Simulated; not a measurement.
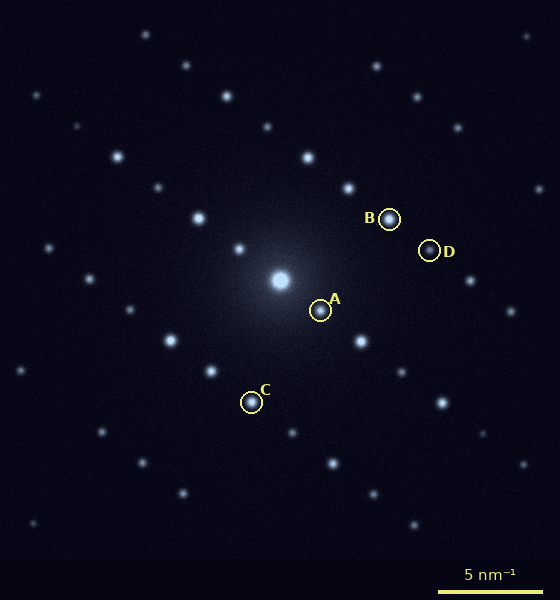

Kinematic zone-axis pattern, calculated for 120 keV electrons with B = 0.5 Å². The zone axis points towards the electron source and the pattern is seen from the source side.

Ni₃S₂, space group R32 (No. 155), a = 5.73 Å, c = 7.12 Å (hexagonal axes). Structure: the input geometry of an electronic-structure calculation (not necessarily at equilibrium).

Spot A is indexed -1 1 1 and spot B -2 -1 2.

Index the other marked spots.

Answer. C = 2A − B = 0 3 0 (d = 1.654 Å). D = A + B = -3 0 3 (d = 1.357 Å).

Which zone axis is this?

Answer. The cross product of A and B is parallel to [101]; every spot obeys hu + kv + lw = 0.

What are the spacings of A and B and the angle between them?

Answer. d(A) = 4.071 Å, d(B) = 1.660 Å, and the angle is 66.2°.

Time and hardware: the calculation behind this (5 atoms in its input) took 11 s on 2 threads (processor not recorded). The program was a development build.
